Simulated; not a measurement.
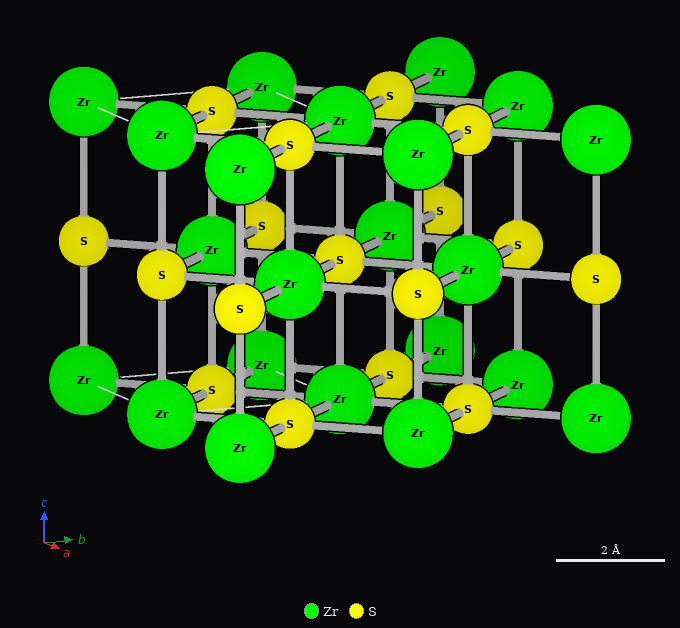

**Figure 1.** The starting structure (ball-and-stick view of the cell of the calculation, repeated 2 × 2 × 1, seen slightly off an axis). An atom can appear more than once, as a periodic image. Near neighbours in the periodic cell (some may lie outside the picture): Zr has 6 S at 2.56 to 2.64 Å; S has 6 Zr at 2.56 to 2.64 Å.

## ZrS: geometry relaxation

System: ZrS (4 atoms in the cell).
Method: DFT r2SCAN, scalar-relativistic, plane waves, PAW, no spin polarisation.

The structure derives from an entry of the Crystallography Open Database. It belongs to a series of runs on one base structure; here: biaxial strain in the a-b plane, c and atoms relaxed: -2.0 %.

Output:
```
Engine: dft, x86_64-unknown-linux-gnu
Pseudopotentials: kind: paw
Pseudopotential: Zr, paw, valence charge 12, recommended cutoff 500 eV (meta_gga), Zr.paw
Pseudopotential: S, paw, valence charge 6, recommended cutoff 500 eV (meta_gga), S.paw
Functional definition: r2SCAN
  parameter k0 = 0.174
  parameter k1 = 0.065
  parameter a1 = 4.9479
  exchange = r2scan_x(k0 = k0, k1 = k1, a1 = a1)
  correlation = r2scan_c
Crystal: 4 atoms, lattice volume = 69.318 Å³
Basis set: ecut = 500 eV, 1795 PW (Γ), exchange–correlation on 108×108×160 points (64 copies of the dense FFT grid, shifted against one another)
Bands: 22, of which v1, the nominal top of the filled ones, is band 18 counted from 1 (17 counted from 0)
Symmetry: 32 space group operations
Space group: I4/mmm (ITA 139), of the structure as read, at distance tolerance 4.1e-5 Å
k-points: 216 of 1960
Non-local potential: Zr, projectors of the file, l = 0: 3, l = 1: 2, l = 2: 2, l = 3: 2
Non-local potential: S, projectors of the file, l = 0: 2, l = 1: 2, l = 2: 2
PAW form: soft (Blöchl's): semilocal exchange-correlation on the pseudo side does not see the compensation charge
PAW frozen core: Zr, regenerated for the run's functional (the file was generated under x = pbe(κ = 0.804, μ = 0.2195149727645171), c = pbe(β = 0.06672455060314922))
PAW frozen core: S, regenerated for the run's functional (the file was generated under x = pbe(κ = 0.804, μ = 0.2195149727645171), c = pbe(β = 0.06672455060314922))
PAW one-centre angular grid: Zr, 590 points (default); XC on 160 Gauss nodes
PAW one-centre angular grid: S, 302 points (default); XC on 160 Gauss nodes
Initial density: superposition of atomic densities (neutral atoms: chi_scale 0, normalization atom), corrected by the library's trained network
Initial wavefunctions: pseudopotential atomic-orbital guess
Functional: x = r2scan, c = r2scan; τ floored in thin density (d = 2e-4 eV/Å³)
SCF iter   1: F=—  HF=-10207.735309 eV  |F-HF|=—  |Δ(HF+E_count)|=         —  Δρ=7.58e-3  dr2=4.01e-2  dr2_τ=3.95e-2  ethr=1.77e-3  ⟨swp⟩=5.3  Hψ=48172  notcnv=0
automatic band count: the SCF goes on with 26 bands, as 22 were too few: the levels above may hold too much charge
preconditioner: auto → Kerker (q_TF=auto, 2.446 Å⁻¹)  [metal: Δε(μ)=0.008 eV  Ē_g=9.513 eV  σ=0.100 eV  W_gap=0.04  n_scr=16 (ndim 8)  ℏωp=19.9 eV  f_vac=0.000  D(μ)=2.47/eV (n_scr^D=20)]
SCF iter   2: F=—  HF=-10207.882905 eV  |F-HF|=—  |Δ(HF+E_count)|=   1.48e-1  Δρ=4.94e-3  dr2=1.64e-2  dr2_τ=4.57e-4  ethr=1.11e-4  ⟨swp⟩=2.0  Hψ=12430  notcnv=0  defer=443
SCF iter   3: F=—  HF=-10207.882542 eV  |F-HF|=—  |Δ(HF+E_count)|=   3.63e-4  Δρ=9.21e-4  dr2=5.47e-4  dr2_τ=2.02e-4  ethr=4.55e-5  ⟨swp⟩=2.5  Hψ=8909  notcnv=0  defer=443
SCF iter   4: F=—  HF=-10207.882658 eV  |F-HF|=—  |Δ(HF+E_count)|=   1.16e-4  Δρ=3.48e-4  dr2=4.69e-5  dr2_τ=3.24e-6  ethr=1.52e-6  ⟨swp⟩=2.0  Hψ=7416  notcnv=0  defer=443
SCF iter   5: F=—  HF=-10207.882707 eV  |F-HF|=—  |Δ(HF+E_count)|=   4.87e-5  Δρ=8.19e-5  dr2=4.00e-6  dr2_τ=1.35e-7  ethr=1.30e-7  ⟨swp⟩=2.2  Hψ=7839  notcnv=0  defer=443
SCF iter   6: F=—  HF=-10207.882713 eV  |F-HF|=—  |Δ(HF+E_count)|=   6.02e-6  Δρ=2.01e-5  dr2=3.71e-7  dr2_τ=5.59e-9  ethr=1.11e-8  ⟨swp⟩=2.0  Hψ=7493  notcnv=0  defer=443
SCF iter   7: F=-10207.882713 eV  HF=-10207.882713 eV  |F-HF|=8.74e-9  |Δ(HF+E_count)|=   4.20e-7  Δρ=5.25e-6  dr2=1.86e-8  dr2_τ=2.05e-10  ethr=2.78e-10  ⟨swp⟩=8.8  Hψ=25296  notcnv=0
SCF 1 converged in 7 iterations: F = -10207.882713 eV  dr2 = 1.86e-8
  greatest PAW one-centre occupation: 0.989 electrons in one spin orbital (limit 2), on the Zr atom at site 1 (counted from 0), in its partial waves of l = 0
relax step   1: F+E_penalty+E_count = -10207.88271297 eV  Δ(F+E_penalty+E_count) = +0.000e0 eV  max|allowed force component| = 9.060e-30 eV/Å  Δτ_max = 0.0000 Å  P = +4.594 GPa  Ω = 69.318 Å³  fix = [a, b, gamma]  reactions: a +7.703, b +7.703 GPa  (7 SCF iters, dr2 threshold 1.00e-7 eV, accepted)
Crystal: 4 atoms, lattice volume = 68.825 Å³
Basis set: ecut = 500 eV, 1787 PW (Γ), exchange–correlation on 108×108×160 points (64 copies of the dense FFT grid, shifted against one another)
Bands: 26, of which v1, the nominal top of the filled ones, is band 18 counted from 1 (17 counted from 0)
Initial density: handed on by an earlier stage of this run
Initial wavefunctions: those handed on with the density
iter 1 solved again at ethr=1.51e-6 eV; its pass at ethr=3.10e-3 eV (dr2=5.45e-4 eV) is discarded
SCF iter   1: F=—  HF=-10207.881510 eV  |F-HF|=—  |Δ(HF+E_count)|=         —  Δρ=8.67e-4  dr2=6.51e-4  dr2_τ=1.85e-3  ethr=1.51e-6  ⟨swp⟩=2.3  Hψ=28847  notcnv=0
preconditioner: auto → Kerker (q_TF=auto, 2.449 Å⁻¹)  [metal: Δε(μ)=0.007 eV  Ē_g=9.458 eV  σ=0.100 eV  W_gap=0.04  n_scr=16 (ndim 8)  ℏωp=20.0 eV  f_vac=0.000  D(μ)=2.51/eV (n_scr^D=20)]
SCF iter   2: F=—  HF=-10207.884760 eV  |F-HF|=—  |Δ(HF+E_count)|=   3.25e-3  Δρ=4.96e-4  dr2=1.83e-4  dr2_τ=5.52e-6  ethr=1.51e-6  ⟨swp⟩=2.0  Hψ=9509  notcnv=0
SCF iter   3: F=—  HF=-10207.884709 eV  |F-HF|=—  |Δ(HF+E_count)|=   5.11e-5  Δρ=1.38e-4  dr2=1.80e-5  dr2_τ=2.26e-6  ethr=5.08e-7  ⟨swp⟩=2.6  Hψ=7466  notcnv=0
SCF iter   4: F=—  HF=-10207.884709 eV  |F-HF|=—  |Δ(HF+E_count)|=   1.29e-7  Δρ=7.16e-5  dr2=3.12e-6  dr2_τ=1.26e-7  ethr=4.99e-8  ⟨swp⟩=2.4  Hψ=7542  notcnv=0
SCF iter   5: F=-10207.884710 eV  HF=-10207.884710 eV  |F-HF|=1.23e-7  |Δ(HF+E_count)|=   1.31e-6  Δρ=2.31e-5  dr2=3.18e-7  dr2_τ=1.76e-8  ethr=1.11e-9  ⟨swp⟩=3.0  Hψ=21724  notcnv=0
SCF 2 converged in 5 iterations: F = -10207.884710 eV  dr2 = 3.18e-7
relax step   2: F+E_penalty+E_count = -10207.88471001 eV  Δ(F+E_penalty+E_count) = -1.997e-3 eV  max|allowed force component| = 3.667e-30 eV/Å  Δτ_max = 0.0000 Å  P = +5.588 GPa  Ω = 68.825 Å³  energy of the carried Pulay correction = +1.903e-4 eV  fix = [a, b, gamma]  reactions: a +8.144, b +8.144 GPa  (5 SCF iters, dr2 threshold 4.00e-7 eV, accepted)
Crystal: 4 atoms, lattice volume = 68.937 Å³
iter 1 solved again at ethr=7.19e-8 eV; its pass at ethr=3.10e-3 eV (dr2=2.59e-5 eV) is discarded
SCF iter   1: F=—  HF=-10207.884661 eV  |F-HF|=—  |Δ(HF+E_count)|=         —  Δρ=1.98e-4  dr2=3.18e-5  dr2_τ=9.67e-5  ethr=7.19e-8  ⟨swp⟩=3.1  Hψ=28905  notcnv=0
preconditioner: auto → Kerker (q_TF=auto, 2.448 Å⁻¹)  [metal: Δε(μ)=0.001 eV  Ē_g=9.445 eV  σ=0.100 eV  W_gap=0.01  n_scr=16 (ndim 8)  ℏωp=20.0 eV  f_vac=0.000  D(μ)=2.52/eV (n_scr^D=20)]
SCF iter   2: F=—  HF=-10207.884831 eV  |F-HF|=—  |Δ(HF+E_count)|=   1.70e-4  Δρ=1.17e-4  dr2=9.17e-6  dr2_τ=2.55e-7  ethr=7.19e-8  ⟨swp⟩=2.0  Hψ=9512  notcnv=0
SCF iter   3: F=—  HF=-10207.884828 eV  |F-HF|=—  |Δ(HF+E_count)|=   2.67e-6  Δρ=2.92e-5  dr2=7.77e-7  dr2_τ=1.24e-7  ethr=2.55e-8  ⟨swp⟩=2.6  Hψ=7515  notcnv=0
SCF iter   4: F=-10207.884828 eV  HF=-10207.884828 eV  |F-HF|=1.94e-8  |Δ(HF+E_count)|=   6.86e-8  Δρ=1.48e-5  dr2=1.38e-7  dr2_τ=5.89e-9  ethr=1.11e-9  ⟨swp⟩=4.2  Hψ=16761  notcnv=0
SCF 3 converged in 4 iterations: F = -10207.884828 eV  dr2 = 1.38e-7
relax step   3: F+E_penalty+E_count = -10207.88482816 eV  Δ(F+E_penalty+E_count) = -1.181e-4 eV  max|allowed force component| = 7.593e-30 eV/Å  Δτ_max = 0.0000 Å  P = +5.356 GPa  Ω = 68.937 Å³  energy of the carried Pulay correction = +1.471e-4 eV  fix = [a, b, gamma]  reactions: a +8.040, b +8.040 GPa  (4 SCF iters, dr2 threshold 4.00e-7 eV, accepted)
Initial wavefunctions: pseudopotential atomic-orbital guess (no wavefunctions were taken with the density)
iter 1 solved again at ethr=1.38e-8 eV; its pass at ethr=3.10e-3 eV (dr2=4.96e-6 eV) is discarded
SCF iter   1: F=—  HF=-10207.884680 eV  |F-HF|=—  |Δ(HF+E_count)|=         —  Δρ=2.19e-5  dr2=1.56e-7  dr2_τ=2.61e-7  ethr=1.38e-8  ⟨swp⟩=3.2  Hψ=42879  notcnv=0
preconditioner: auto → Kerker (q_TF=auto, 2.448 Å⁻¹)  [metal: Δε(μ)=0.004 eV  Ē_g=9.445 eV  σ=0.100 eV  W_gap=0.02  n_scr=16 (ndim 8)  ℏωp=20.0 eV  f_vac=0.000  D(μ)=2.52/eV (n_scr^D=20)]
SCF iter   2: F=—  HF=-10207.884680 eV  |F-HF|=—  |Δ(HF+E_count)|=   6.36e-8  Δρ=1.26e-5  dr2=6.22e-8  dr2_τ=1.42e-8  ethr=4.33e-10  ⟨swp⟩=2.5  Hψ=8745  notcnv=0
SCF iter   3: F=—  HF=-10207.884680 eV  |F-HF|=—  |Δ(HF+E_count)|=   4.63e-8  Δρ=1.94e-6  dr2=2.57e-9  dr2_τ=1.88e-10  ethr=1.73e-10  ⟨swp⟩=2.1  Hψ=8757  notcnv=0
SCF iter   4: F=—  HF=-10207.884680 eV  |F-HF|=—  |Δ(HF+E_count)|=   2.16e-9  Δρ=5.60e-7  dr2=9.39e-11  dr2_τ=3.27e-11  ethr=7.15e-12  ⟨swp⟩=2.0  Hψ=9459  notcnv=0
SCF iter   5: F=—  HF=-10207.884680 eV  |F-HF|=—  |Δ(HF+E_count)|=  1.16e-10  Δρ=9.19e-8  dr2=3.88e-12  dr2_τ=3.82e-13  ethr=1.00e-12  ⟨swp⟩=2.3  Hψ=8247  notcnv=0
SCF iter   6: F=-10207.884680 eV  HF=-10207.884680 eV  |F-HF|=1.82e-12  |Δ(HF+E_count)|=  9.09e-12  Δρ=2.65e-8  dr2=1.90e-13  dr2_τ=3.14e-14  ethr=1.00e-12  ⟨swp⟩=5.0  Hψ=20081  notcnv=0
SCF 4 converged in 6 iterations: F = -10207.884680 eV  dr2 = 1.90e-13
relax step   4: F+E_penalty+E_count = -10207.88468016 eV  Δ(F+E_penalty+E_count) = +1.480e-4 eV  max|allowed force component| = 3.747e-30 eV/Å  Δτ_max = 0.0000 Å  P = +5.356 GPa  Ω = 68.937 Å³  fix = [a, b, gamma]  reactions: a +8.041, b +8.041 GPa  stress off target by 1.46e-2 GPa on what of the cell is left free  SCF on the basis re-selected at this cell (its energy is not comparable with the rows above)  (6 SCF iters)
```

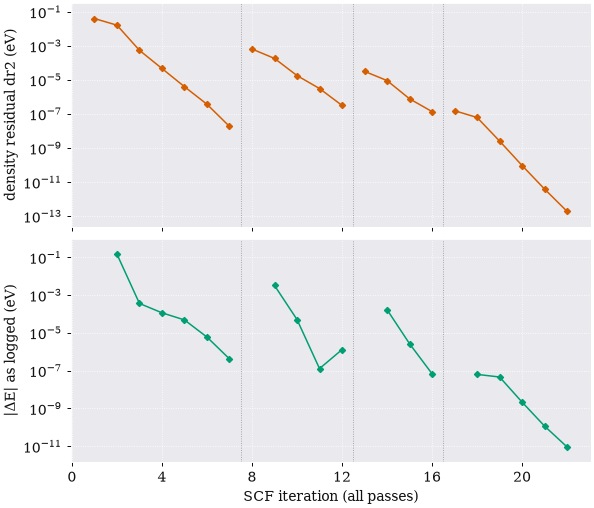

**Figure 2.** Convergence of the self-consistent field: density residual dr2 and size of the energy change against the SCF iteration. The dotted lines part the SCF passes of the relaxation: geometry steps, rejected trials and re-solves on a re-selected basis. The passes take 7, 5, 4 and 6 iterations.

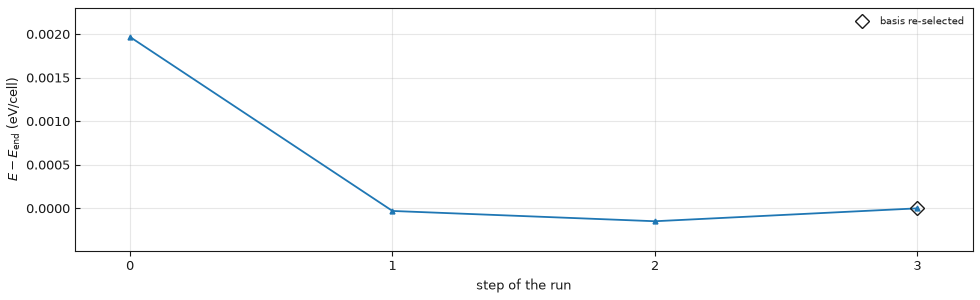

**Figure 3.** Progress of the relaxation, step by step (the first geometry is step 0 here and step 1 in the log).

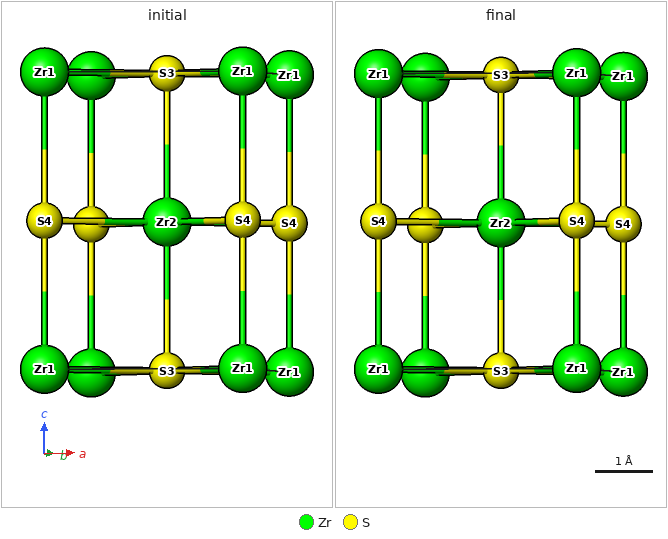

**Figure 4.** Before (left) and after (right) the relaxation, at one scale (ball-and-stick view of the cell of the calculation, seen at an oblique angle). No atom moves by more than 0.005 Å relative to the cell. Cell: a = b stay at 3.621 Å, c 5.288 → 5.259 Å (−0.5 %). Volume −0.5 %. Among the contacts that change: Zr1–S4 2.644 → 2.629 Å. The space group stays I4/mmm (No. 139). The energy falls by 2.1 meV per cell of the calculation in 2 geometry steps. All forces vanish by symmetry, so only the cell relaxes. Pressure: 4.59 GPa at the start and 5.36 GPa at the end. A last SCF at the same geometry on a re-selected plane-wave basis shifts the energy by +0.1 meV per cell of the calculation. (Atoms are counted from 1 in the order of the input.)

```
basis re-selected at this cell: Δ(F+E_penalty+E_count) = +1.480e-4 eV, ΔP = -0.000 GPa vs the last step (what re-selecting the basis moved, of the pressure what is left beyond the Pulay correction that the steps carried, after the strain that the cell walked since its last selection, with what the two solves' SCF thresholds leave and, on support functions, any second-order correction that the steps lacked; it is no measure of the basis error at this ecutwfc). This SCF's stress stands 1.46e-2 GPa from its target on what of the cell is left free (relax.cell.stress_tol is 1.50e-2 GPa) and its largest allowed force component is 3.75e-30 eV/Å (relax.f_tol is 8.00e-3 eV/Å): within both
SCF converged after 6 iterations
Free energy (F): -10207.884680 eV
Harris-Foulkes:  -10207.884680 eV  (|F-HF|=1.82e-12)
Internal energy: -10207.872104 eV  (E = F + TS)
E sigma→0 (E₀):  -10207.878392 eV
Entropy (-TS):   -0.012576 eV (-3.144 meV/atom)
Fermi energy:    15.619978 eV
--- Per-component energies (eV) ---
  E_band       = -140.962700
  E_kinetic    = 893.352957
  E_local      = -1340.481264  (includes V_loc(G=0)·N_el)
  E_nonlocal   = 214.692642
  E_hartree    = 424.777217
  E_xc         = -501.087838
  E_vxc        = -619.166076  (∫ρ·V_xc dr)
  E_paw        = -7161.403405  (= ΣΔE_a)
  E_vpaw       = -172.384950  (= ΣTr[D̂ρ^β])
  E_aug_tail   = 0.000021  (compensation charges beyond the density's cutoff)
  E_vtau       = 33.469536  (kinetic-family band-sum trace: ∫τ·v_τ [+ j·A + Jᵃ·Aᵃ] dr)
  E_ewald      = -2737.173416
  E_core_change = -0.549017  (= ΣΔE_core)
  E_smearing   = -0.012576  (= −TS)
  E_closure    = 0.000000  (closes the sum)
  Σ components = -10207.884680   (vs F -10207.884680, Δ=0.00e0)
--- Forces (eV/Å), atoms counted from 1 ---
  atom   1  Zr    -0.00000000    -0.00000000     0.00000000
  atom   2  Zr     0.00000000    -0.00000000     0.00000000
  atom   3  S     -0.00000000     0.00000000     0.00000000
  atom   4  S     -0.00000000     0.00000000     0.00000000
  max |Σ_I F_I| component: 7.10e-30 eV/Å
--- Stress (GPa, compression-positive) ---
        8.041068       0.000000       0.000000
       -0.000000       8.041068       0.000000
        0.000000       0.000000      -0.014603
  P = ⅓ Tr σ = 5.3558 GPa (53.558 kbar)
--- Band table (eV; the first three rows and the last of 216) ---
  k-point 0: bands = ["-36.1463", "-36.1031", "-13.7416", "-13.5556", "-13.5556", "-13.4334", "-13.4334", "-13.4133", "-1.4084", "-0.5297", "8.6621", "10.7351", "10.7351", "11.5804", "11.6616", "11.6616", "11.8295", "13.8827", "14.1858", "14.1858", "14.7825", "14.9054", "16.0661", "18.2065", "18.2065", "18.4281"]
  k-point 1: bands = ["-36.1452", "-36.1041", "-13.7356", "-13.5526", "-13.5526", "-13.4364", "-13.4364", "-13.4235", "-1.3651", "-0.5233", "8.5884", "10.7331", "10.7331", "11.1701", "11.5762", "11.5762", "11.8672", "13.8119", "14.3618", "14.3618", "14.9300", "15.2157", "16.0328", "18.1898", "18.1898", "18.5892"]
  k-point 2: bands = ["-36.1421", "-36.1072", "-13.7175", "-13.5440", "-13.5440", "-13.4526", "-13.4451", "-13.4451", "-1.2437", "-0.5132", "8.4175", "10.3542", "10.7313", "10.7313", "11.3806", "11.3806", "11.9791", "13.6159", "14.8225", "14.8225", "15.0021", "15.9379", "16.0480", "18.1088", "18.1088", "19.1214"]
  k-point 215: bands = ["-36.0983", "-36.0983", "-13.6800", "-13.6800", "-13.6800", "-13.6800", "-13.5581", "-13.5581", "-0.2010", "-0.2010", "8.9865", "8.9865", "9.1972", "9.1972", "9.1972", "9.1972", "15.4175", "15.4175", "15.4175", "15.4175", "17.7296", "17.7296", "18.3040", "18.3040", "18.4508", "18.4508"]
--- Relaxed structure (3 steps of the walk, 3 accepted, 1 SCFs on fresh bases) ---
  F+E_penalty+E_count = -10207.88468016 eV   max|allowed force component| = 3.747e-30 eV/Å   (the final SCF, on the basis selected at the relaxed cell)
  cell:  # Å, volume = 68.9367 Å³
    - [2.5602152108, 2.5602152108, 0.0]
    - [-2.5602152108, 2.5602152108, 0.0]
    - [0.0, 0.0, 5.258569875534107]
  atoms:
    - { symbol: Zr, position: [-1.6703375240127734e-48, -2.739353539380949e-48, 0.0] }
    - { symbol: Zr, position: [0.5, 0.5, 0.49999999999999994] }
    - { symbol: S, position: [0.5, 0.5, 0.0] }
    - { symbol: S, position: [-2.739353539380949e-48, -3.8083695547491235e-48, 0.49999999999999994] }
```

Trajectory as extended XYZ (Å, eV, eV/Å), 4 frames, from step=1 to step=4:
```
4
Lattice="2.5602 2.5602 0.0000 -2.5602 2.5602 0.0000 0.0000 0.0000 5.2876" Properties=species:S:1:pos:R:3:forces:R:3 step=1 energy=-10207.88271 pressure_GPa=4.59
Zr    0.0000    0.0000    0.0000    0.0000   0.0000   0.0000
Zr    0.0000    2.5602    2.6438    0.0000   0.0000   0.0000
S     0.0000    2.5602    0.0000    0.0000   0.0000   0.0000
S     0.0000    0.0000    2.6438    0.0000   0.0000   0.0000
4
Lattice="2.5602 2.5602 0.0000 -2.5602 2.5602 0.0000 0.0000 0.0000 5.2501" Properties=species:S:1:pos:R:3:forces:R:3 step=2 energy=-10207.88471 pressure_GPa=5.59
Zr    0.0000    0.0000    0.0000    0.0000   0.0000   0.0000
Zr    0.0000    2.5602    2.6250    0.0000   0.0000   0.0000
S     0.0000    2.5602    0.0000    0.0000   0.0000   0.0000
S     0.0000    0.0000    2.6250    0.0000   0.0000   0.0000
4
Lattice="2.5602 2.5602 0.0000 -2.5602 2.5602 0.0000 0.0000 0.0000 5.2586" Properties=species:S:1:pos:R:3:forces:R:3 step=3 energy=-10207.88483 pressure_GPa=5.36
Zr    0.0000    0.0000    0.0000    0.0000   0.0000   0.0000
Zr    0.0000    2.5602    2.6293    0.0000   0.0000   0.0000
S     0.0000    2.5602    0.0000    0.0000   0.0000   0.0000
S     0.0000    0.0000    2.6293    0.0000   0.0000   0.0000
4
Lattice="2.5602 2.5602 0.0000 -2.5602 2.5602 0.0000 0.0000 0.0000 5.2586" Properties=species:S:1:pos:R:3:forces:R:3 step=4 energy=-10207.88468 pressure_GPa=5.36
Zr    0.0000    0.0000    0.0000    0.0000   0.0000   0.0000
Zr    0.0000    2.5602    2.6293    0.0000   0.0000   0.0000
S     0.0000    2.5602    0.0000    0.0000   0.0000   0.0000
S     0.0000    0.0000    2.6293    0.0000   0.0000   0.0000
```

The run was set up as follows.

The input:
```yaml
crystal:
  lattice:
    - [2.5602152108, 2.5602152108, 0.0]
    - [-2.5602152108, 2.5602152108, 0.0]
    - [0.0, 0.0, 5.2876281496]
  atoms:
    - { symbol: Zr, position: [0.0, 0.0, 0.0] }
    - { symbol: Zr, position: [0.5, 0.5, 0.5] }
    - { symbol: S, position: [0.5, 0.5, 0.0] }
    - { symbol: S, position: [0.0, 0.0, 0.5] }
basis:
  ecutwfc: 500
kpoints:
  mp_grid: { grid: [14, 14, 10] }
hamiltonian:
  xc: r2scan
scf:
  occupations: { method: gaussian, width: 0.1 }
output:
  forces: true
  stress: true
  eigenvalues: true
relax:
  adjacent_minimum: "off"
  f_tol: 0.008
  max_steps: 40
  cell: { stress_tol: 0.015, fix: [a, b, gamma] }
```

Launch command:
```bash
dft run input.yaml --threads 1 --pin off --max-ram 2560MiB --backend cpu --events-out ev --progress --plain --runs-dir out
```

Results in brief:

```csv
quantity,value
outcome,converged
space group (tolerance 0.01 Å),I4/mmm (139)
electrons treated,36
free energy,−10207.8847 eV
Fermi energy,15.620 eV
gap on the k-point mesh,none (metallic)
pressure,5.36 GPa
final volume,68.94 Å³
largest force (length of the vector) at the end,under 0.001 eV/Å
final cell,"a = 3.621 Å, b = 3.621 Å, c = 5.259 Å, α = 90.00°, β = 90.00°, γ = 90.00°"
hardware,"1 thread of Intel Xeon @ 2.50GHz (Skylake/Cascade Lake), 189 GiB of memory available, shared host"
wall time,5.5 min
peak memory,0.81 GiB
```
